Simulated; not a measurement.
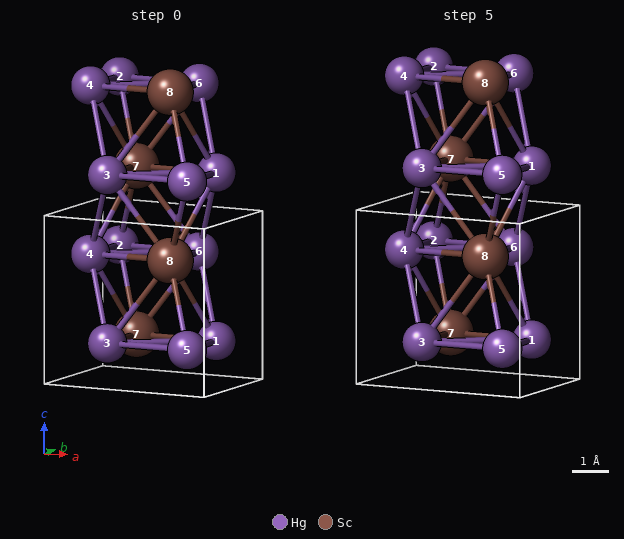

The structure of solid ScHg$_{3}$ (set up in P6_3/mmc) before (left) and after (right) a relaxation, at one scale.

A ball-and-stick model of the cell of the calculation, repeated 1 × 1 × 2 with one cell outlined, seen from a free direction.

The start goes back to a measured structure.

The calculation used DFT, PAW plane waves, PBE.

Input file:
```yaml
crystal:
  lattice:
    - [6.324586, 0.0, 0.0]
    - [-3.162293, 5.477256, 0.0]
    - [0.0, 0.0, 4.728792]
  atoms:
    - { symbol: Hg, position: [0.833, 0.666, 0.25] }
    - { symbol: Hg, position: [0.167, 0.833, 0.75] }
    - { symbol: Hg, position: [0.334, 0.167, 0.25] }
    - { symbol: Hg, position: [0.167, 0.334, 0.75] }
    - { symbol: Hg, position: [0.833, 0.167, 0.25] }
    - { symbol: Hg, position: [0.666, 0.833, 0.75] }
    - { symbol: Sc, position: [0.3333, 0.6667, 0.25] }
    - { symbol: Sc, position: [0.6666, 0.3333, 0.75] }
  symmetry: { tolerance: 0.0003 }
kpoints:
  mp_grid: { grid: [6, 6, 7], shift: [0, 0, 0] }
magnetization:
  spin_polarized: false
scf:
  occupations: { method: fermi_dirac }
  lower_state_search: "off"
hamiltonian:
  pseudopotentials: { kind: paw }
  xc: pbe
basis:
  ecutwfc: 420
  fft_grid_basis: typed
relax:
  max_steps: 60
  cell: { p_target: 0.0 }
output:
  forces: true
  stress: true
  eigenvalues: true
  bader: true
  populations: true
  elf: true
  write_potential: true
  volumetric_format: npy
  dos:
    e_range: [-12, 8]
    de: 0.05
    projected: { site_lists: { Hg: [Hg], Sc: [Sc] } }
checkpoint:
  read: saved_state
```

Run as
```bash
dft run input.yaml --threads 2 --pin off --max-ram 2560MiB --backend cpu --events-out ev --progress --plain --runs-dir out
```

> Summarise the run.

After 4 accepted moves (5 points after the start) the energy has fallen by 34.0 meV per atom. The largest force component goes from 0.23 to 0.0021 eV/Å. Pressure: 6.47 GPa at the start and −0.01 GPa at the end. At 1 point the geometry stayed and the basis and grid were re-selected for the new cell (energy shift of 0.5 meV per atom at most each time). The largest moves relative to the cell, 0.029 Å, are those of Hg1, Hg2, Hg3, Hg4, Hg5 and Hg6. Hg6 goes along [−2 −1 0]. Sc stays in place. The volume changes by +8.4 %, with a = b 6.325 → 6.479 Å (+2.4 %), c 4.729 → 4.884 Å (+3.3 %). Near-neighbour distances that change, for instance: Hg1–Hg3 3.169 → 3.296 Å, Hg1–Hg2 2.989 → 3.096 Å, Hg1–Sc7 3.162 → 3.239 Å, Hg1–Sc8 2.985 → 3.056 Å. The space group stays P6_3/mmc (No. 194). The run took 81 s on 2 threads of Arm Neoverse V2 (shared host), peak memory 0.69 GiB.
